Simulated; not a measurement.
## ZrS2: geometry relaxation (part 2 of 2)

The same run, continued: ZrS2 (slab, 12 atoms in the cell); DFT PBE+D3(BJ), scalar-relativistic, plane waves, PAW, no spin polarisation; cutoff 420 eV, 3×3×1 k-mesh, Gaussian smearing of 0.05 eV. The structure derives from an entry of the Crystallography Open Database. The input holds or restrains some coordinates. It belongs to a series of runs on one base structure; here: clean slab, lower planes held.

Geometry of the input (Å; fractional positions):
```
7.2700  0.0000  0.0000
-3.6350  6.2960  0.0000
0.0000  0.0000  18.9214
S  0.3333  0.1667  0.4228
S  0.3333  0.6667  0.4228
S  0.8333  0.1667  0.4228
S  0.8333  0.6667  0.4228
Zr 0.0000  0.0000  0.5000
Zr 0.0000  0.5000  0.5000
Zr 0.5000  0.0000  0.5000
Zr 0.5000  0.5000  0.5000
S  0.1667  0.3333  0.5772
S  0.1667  0.8333  0.5772
S  0.6667  0.3333  0.5772
S  0.6667  0.8333  0.5772
```

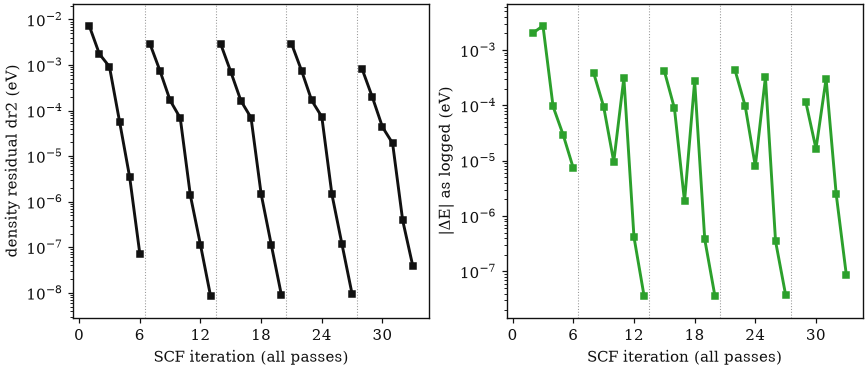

Fig. 1: Convergence of the self-consistent field: density residual dr2 and size of the energy change against the SCF iteration. The dotted lines part the SCF passes of the relaxation: geometry steps, rejected trials and re-solves on a re-selected basis. The 5 passes take 6 to 7 iterations each, 33 in all.

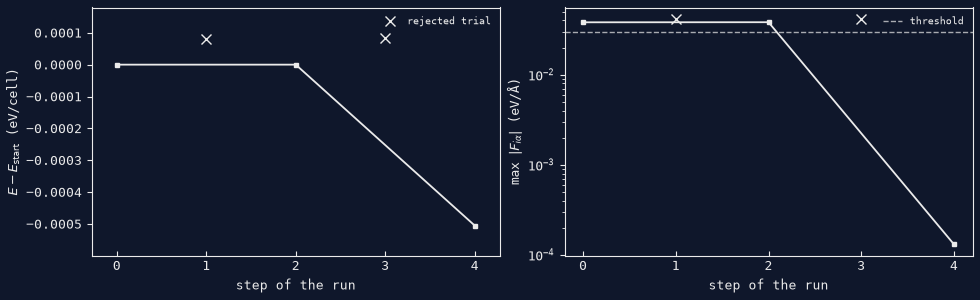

Fig. 2: Progress of the restrained relaxation, step by step (the first geometry is step 0 here and step 1 in the log). The energy falls by 0.5 meV per cell of the calculation in 4 geometry steps. Largest force component: 0.038 eV/Å at the start, 0.00013 eV/Å at the end. The line search rejected the trial steps at points 1, 3 (counted from 0) and went back. The largest moves, 0.007 Å, are those of S9, S10, S11 and S12. Largest moves by element: S 0.007 Å, Zr 0.003 Å. The lattice vectors keep their values. (Atoms are counted from 1 in the order of the input.)

```
SCF converged after 6 iterations
Free energy (F): -23973.458166 eV
Harris-Foulkes:  -23973.458166 eV  (|F-HF|=1.53e-8)
Internal energy: -23973.458166 eV  (E = F + TS)
E sigma→0 (E₀):  -23973.458166 eV
Fermi energy:    -1.653357 eV
Dipole field:    D = -0.000037 V/Å  (p = -0.000177 e·Å, saw-weighted, corrected)
Work function:   Φ+ = 5.8461 eV   Φ− = 5.8454 eV
Levels:          The Fermi level and band energies are counted from a zero that moves with the ramp; work functions are not
--- Per-component energies (eV) ---
  E_band       = -1537.255578
  E_kinetic    = 2188.217041
  E_local      = -39287.824223  (includes V_loc(G=0)·N_el)
  E_nonlocal   = 538.253585
  E_hartree    = 18424.487891
  E_xc         = -1427.713766
  E_vxc        = -1468.039075  (∫ρ·V_xc dr)
  E_paw        = -16615.375189  (= ΣΔE_a)
  E_vpaw       = -356.838245  (= ΣTr[D̂ρ^β])
  E_aug_tail   = 0.000107  (compensation charges beyond the density's cutoff)
  E_efield     = 0.000000  (sawtooth field / dipole correction)
  E_vefield    = 0.000012  (∫n·V_field dr)
  E_ewald      = 12209.469258
  E_disp       = -2.972870  (pairwise vdW)
  E_smearing   = -0.000000  (= −TS)
  E_closure    = 0.000000  (closes the sum)
  Σ components = -23973.458166   (vs F -23973.458166, Δ=0.00e0)
--- Forces (eV/Å), atoms counted from 1 ---
  atom   1  S      0.00000000     0.00000000    -0.00018408
  atom   2  S     -0.00000000     0.00000000    -0.00018408
  atom   3  S      0.00000000     0.00000000    -0.00018408
  atom   4  S      0.00000000     0.00000000    -0.00018408
  atom   5  Zr     0.00000000     0.00000000     0.00013088
  atom   6  Zr     0.00000000     0.00000000     0.00013088
  atom   7  Zr     0.00000000     0.00000000     0.00013088
  atom   8  Zr     0.00000000     0.00000000     0.00013088
  atom   9  S      0.00000000    -0.00000000     0.00011946
  atom  10  S      0.00000000    -0.00000000     0.00011946
  atom  11  S      0.00000000    -0.00000000     0.00011946
  atom  12  S      0.00000000    -0.00000000     0.00011946
  max |Σ_I F_I| component: 2.65e-4 eV/Å
--- Band table (eV) ---
  k-point 0: bands = ["-51.0411", "-51.0196", "-51.0196", "-51.0196", "-29.2347", "-29.2347", "-29.2347", "-29.1136", "-29.0487", "-29.0487", "-29.0487", "-29.0119", "-29.0119", "-29.0119", "-28.9497", "-28.9497", "-14.6629", "-13.8119", "-13.8119", "-13.8119", "-13.5065", "-13.2578", "-13.2578", "-13.2578", "-6.4991", "-6.4991", "-6.4991", "-6.0055", "-4.9793", "-4.9793", "-4.9793", "-4.8013", "-4.8013", "-4.6151", "-4.6151", "-4.6151", "-4.5164", "-4.5164", "-4.5164", "-3.3948", "-3.3948", "-3.3948", "-3.1062", "-3.1062", "-3.1062", "-3.1062", "-2.1808", "-2.1808", "-1.1250", "-1.1250", "-1.1250", "-0.5124", "-0.5124", "0.3509", "1.2768", "1.2768", "1.2768", "1.6192", "1.6192", "1.6192"]
  k-point 1: bands = ["-51.0357", "-51.0250", "-51.0196", "-51.0196", "-29.1975", "-29.1975", "-29.1655", "-29.0978", "-29.0648", "-29.0536", "-29.0536", "-29.0458", "-29.0458", "-29.0225", "-28.9964", "-28.9654", "-14.3859", "-13.8760", "-13.6831", "-13.6831", "-13.5418", "-13.5107", "-13.4018", "-13.4018", "-6.0375", "-6.0375", "-5.8596", "-5.6661", "-5.3349", "-5.3349", "-5.2459", "-5.2242", "-4.6542", "-4.6208", "-4.5475", "-4.5436", "-4.5436", "-4.2809", "-4.2809", "-4.0213", "-4.0213", "-3.6089", "-3.3495", "-3.3495", "-3.1398", "-3.0372", "-2.7617", "-2.6734", "-0.9365", "-0.5224", "-0.3284", "-0.3284", "0.2338", "0.7262", "0.8851", "0.8851", "0.9968", "1.2951", "1.4366", "1.4366"]
  k-point 2: bands = ["-51.0277", "-51.0277", "-51.0277", "-51.0169", "-29.1457", "-29.1457", "-29.1158", "-29.1158", "-29.1158", "-29.0742", "-29.0742", "-29.0742", "-29.0414", "-29.0024", "-29.0024", "-29.0024", "-13.9488", "-13.9488", "-13.9488", "-13.5847", "-13.5847", "-13.5847", "-13.4668", "-13.4667", "-5.4724", "-5.4723", "-5.4644", "-5.4644", "-5.4644", "-5.3228", "-5.2422", "-5.2422", "-5.2422", "-4.9092", "-4.9092", "-4.9092", "-4.1449", "-4.1449", "-4.1449", "-4.0608", "-4.0608", "-3.7974", "-3.7486", "-3.7486", "-3.7486", "-2.7266", "-2.7266", "-2.7266", "-0.1117", "-0.1117", "-0.1117", "0.1513", "0.1513", "0.1513", "0.2713", "0.9750", "0.9750", "1.3775", "1.3775", "1.3775"]
--- Relaxed structure (5 steps of the walk, 3 accepted, 0 SCFs on fresh bases) ---
  F+E_penalty+E_count = -23973.45816607 eV   max|allowed force component| = 1.309e-4 eV/Å
  atoms:
    - { symbol: S, position: [0.3333333333333333, 0.16666666666666666, 0.42280149940000006] }
    - { symbol: S, position: [0.33333333333333337, 0.6666666666666666, 0.42280149940000006] }
    - { symbol: S, position: [0.8333333333333334, 0.16666666666666666, 0.42280149940000006] }
    - { symbol: S, position: [0.8333333333333333, 0.6666666666666666, 0.42280149940000006] }
    - { symbol: Zr, position: [5.0140566164846675e-20, 7.647387529506701e-36, 0.5001735250985051] }
    - { symbol: Zr, position: [0.0, 0.5, 0.5001735250985051] }
    - { symbol: Zr, position: [0.5, -2.5491291765022337e-36, 0.5001735250985051] }
    - { symbol: Zr, position: [0.5, 0.5, 0.5001735250985051] }
    - { symbol: S, position: [0.16666666666666666, 0.33333333333333337, 0.5775463739035015] }
    - { symbol: S, position: [0.16666666666666674, 0.8333333333333335, 0.5775463739035015] }
    - { symbol: S, position: [0.6666666666666666, 0.33333333333333337, 0.5775463739035015] }
    - { symbol: S, position: [0.6666666666666667, 0.8333333333333335, 0.5775463739035015] }
```

Trajectory as extended XYZ (Å, eV, eV/Å), 5 frames, from step=1 to step=5
```
12
Lattice="7.2700 0.0000 0.0000 -3.6350 6.2960 0.0000 0.0000 0.0000 18.9214" Properties=species:S:1:pos:R:3:forces:R:3 step=1 energy=-23973.45766
S     1.8175    1.0493    8.0000    0.0000   0.0000  -0.0382
S     0.0000    4.1974    8.0000    0.0000   0.0000  -0.0382
S     5.4525    1.0493    8.0000    0.0000   0.0000  -0.0382
S     3.6350    4.1974    8.0000    0.0000   0.0000  -0.0382
Zr    0.0000    0.0000    9.4607    0.0000   0.0000   0.0001
Zr   -1.8175    3.1480    9.4607    0.0000   0.0000   0.0001
Zr    3.6350    0.0000    9.4607    0.0000   0.0000   0.0001
Zr    1.8175    3.1480    9.4607    0.0000   0.0000   0.0001
S     0.0000    2.0987   10.9214    0.0000   0.0000   0.0381
S    -1.8175    5.2467   10.9214    0.0000   0.0000   0.0381
S     3.6350    2.0987   10.9214    0.0000   0.0000   0.0381
S     1.8175    5.2467   10.9214    0.0000   0.0000   0.0381
12
Lattice="7.2700 0.0000 0.0000 -3.6350 6.2960 0.0000 0.0000 0.0000 18.9214" Properties=species:S:1:pos:R:3:forces:R:3 step=2 energy=-23973.45758 accepted=F
S     1.8175    1.0493    8.0000    0.0000   0.0000   0.0406
S     0.0000    4.1974    8.0000    0.0000   0.0000   0.0406
S     5.4525    1.0493    8.0000    0.0000   0.0000   0.0406
S     3.6350    4.1974    8.0000    0.0000   0.0000   0.0406
Zr    0.0000    0.0000    9.4675    0.0000   0.0000   0.0010
Zr   -1.8175    3.1480    9.4675    0.0000   0.0000   0.0010
Zr    3.6350    0.0000    9.4675    0.0000   0.0000   0.0010
Zr    1.8175    3.1480    9.4675    0.0000   0.0000   0.0010
S     0.0000    2.0987   10.9352    0.0000   0.0000  -0.0416
S    -1.8175    5.2467   10.9352    0.0000   0.0000  -0.0416
S     3.6350    2.0987   10.9352    0.0000   0.0000  -0.0416
S     1.8175    5.2467   10.9352    0.0000   0.0000  -0.0416
12
Lattice="7.2700 0.0000 0.0000 -3.6350 6.2960 0.0000 0.0000 0.0000 18.9214" Properties=species:S:1:pos:R:3:forces:R:3 step=3 energy=-23973.45766
S     1.8175    1.0493    8.0000    0.0000   0.0000  -0.0383
S     0.0000    4.1974    8.0000    0.0000   0.0000  -0.0383
S     5.4525    1.0493    8.0000    0.0000   0.0000  -0.0383
S     3.6350    4.1974    8.0000    0.0000   0.0000  -0.0383
Zr    0.0000    0.0000    9.4607    0.0000   0.0000   0.0000
Zr   -1.8175    3.1480    9.4607    0.0000   0.0000   0.0000
Zr    3.6350    0.0000    9.4607    0.0000   0.0000   0.0000
Zr    1.8175    3.1480    9.4607    0.0000   0.0000   0.0000
S     0.0000    2.0987   10.9214    0.0000   0.0000   0.0382
S    -1.8175    5.2467   10.9214    0.0000   0.0000   0.0382
S     3.6350    2.0987   10.9214    0.0000   0.0000   0.0382
S     1.8175    5.2467   10.9214    0.0000   0.0000   0.0382
12
Lattice="7.2700 0.0000 0.0000 -3.6350 6.2960 0.0000 0.0000 0.0000 18.9214" Properties=species:S:1:pos:R:3:forces:R:3 step=4 energy=-23973.45758 accepted=F
S     1.8175    1.0493    8.0000    0.0000   0.0000   0.0407
S     0.0000    4.1974    8.0000    0.0000   0.0000   0.0407
S     5.4525    1.0493    8.0000    0.0000   0.0000   0.0407
S     3.6350    4.1974    8.0000    0.0000   0.0000   0.0407
Zr    0.0000    0.0000    9.4675    0.0000   0.0000   0.0010
Zr   -1.8175    3.1480    9.4675    0.0000   0.0000   0.0010
Zr    3.6350    0.0000    9.4675    0.0000   0.0000   0.0010
Zr    1.8175    3.1480    9.4675    0.0000   0.0000   0.0010
S     0.0000    2.0987   10.9352    0.0000   0.0000  -0.0417
S    -1.8175    5.2467   10.9352    0.0000   0.0000  -0.0417
S     3.6350    2.0987   10.9352    0.0000   0.0000  -0.0417
S     1.8175    5.2467   10.9352    0.0000   0.0000  -0.0417
12
Lattice="7.2700 0.0000 0.0000 -3.6350 6.2960 0.0000 0.0000 0.0000 18.9214" Properties=species:S:1:pos:R:3:forces:R:3 step=5 energy=-23973.45817
S     1.8175    1.0493    8.0000    0.0000   0.0000  -0.0002
S     0.0000    4.1974    8.0000    0.0000   0.0000  -0.0002
S     5.4525    1.0493    8.0000    0.0000   0.0000  -0.0002
S     3.6350    4.1974    8.0000    0.0000   0.0000  -0.0002
Zr    0.0000    0.0000    9.4640    0.0000   0.0000   0.0001
Zr   -1.8175    3.1480    9.4640    0.0000   0.0000   0.0001
Zr    3.6350    0.0000    9.4640    0.0000   0.0000   0.0001
Zr    1.8175    3.1480    9.4640    0.0000   0.0000   0.0001
S     0.0000    2.0987   10.9280    0.0000   0.0000   0.0001
S    -1.8175    5.2467   10.9280    0.0000   0.0000   0.0001
S     3.6350    2.0987   10.9280    0.0000   0.0000   0.0001
S     1.8175    5.2467   10.9280    0.0000   0.0000   0.0001
```

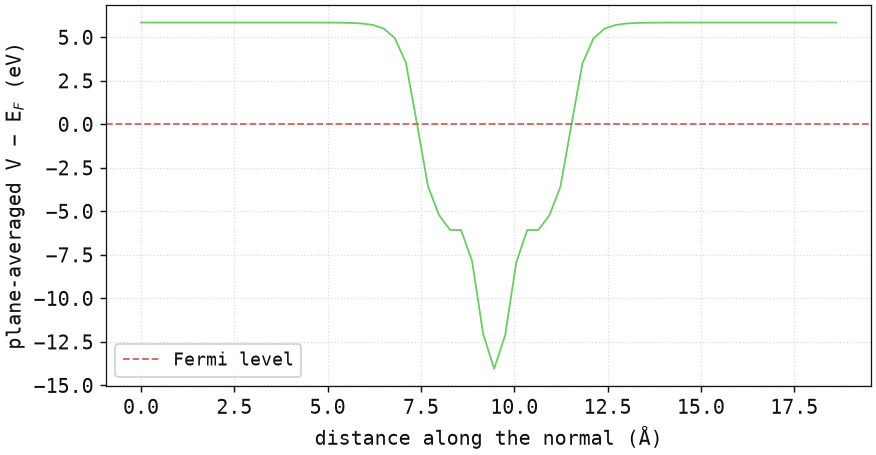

Fig. 3: Plane average of the electrostatic potential energy of an electron across the cell, from the Fermi level. The vacuum level lies 5.85 eV above the Fermi level.

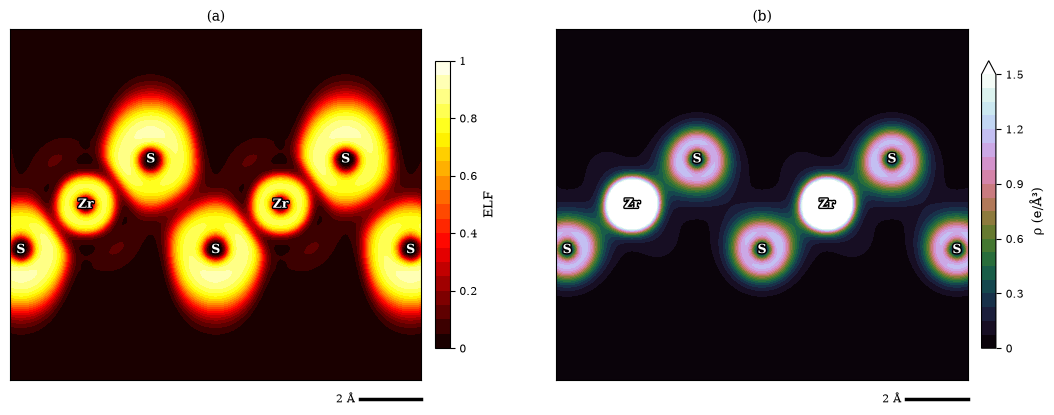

Fig. 4: (a) ELF; (b) valence pseudo-density on the (110) plane of the calculation cell, a cut from vacuum to vacuum. Zr–S (2.56 Å): ρ is about 0.44 e/Å³ halfway; the ELF is about 0.40 at the midpoint. The density dies away to nearly zero in the vacuum. The strong features right at Zr lie inside the PAW spheres (semicore, d or f shells) and say nothing about bonding. In a PAW calculation such maps are meaningful between the atoms, not at the nuclei.

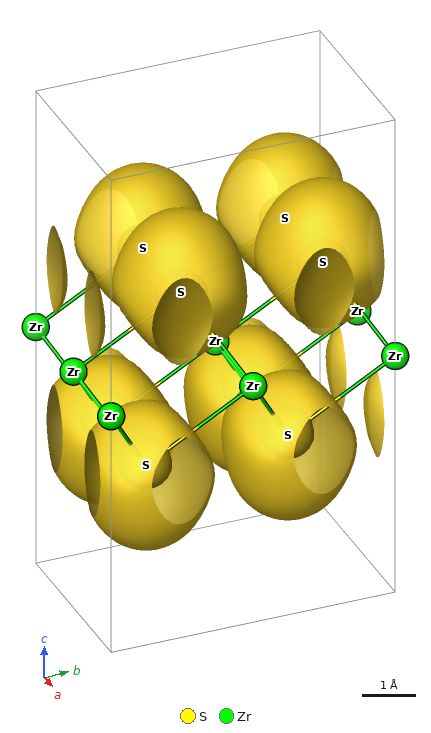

Fig. 5: Isosurface of the electron localisation function at 0.65 (yellow), seen slightly off an axis. Core shells and regions of very low density are left out. Sticks mark near contacts. Along the contacts the grid gives the following. Zr–S (2.56 Å): the ELF is about 0.40 at the midpoint.

Run time: a run of the PBE+D3(BJ) relaxation behind this (12 atoms in its input) took 21 s of wall time on 2 threads of Intel Xeon 6975P-C (Granite Rapids), with a peak memory of 1.1 GiB. Launch command: `dft run input.yaml --threads 2 --pin off --max-ram 6144MiB --backend cpu --events-out ev --progress --plain --runs-dir out`. The host was shared with other jobs. The program was a development build.
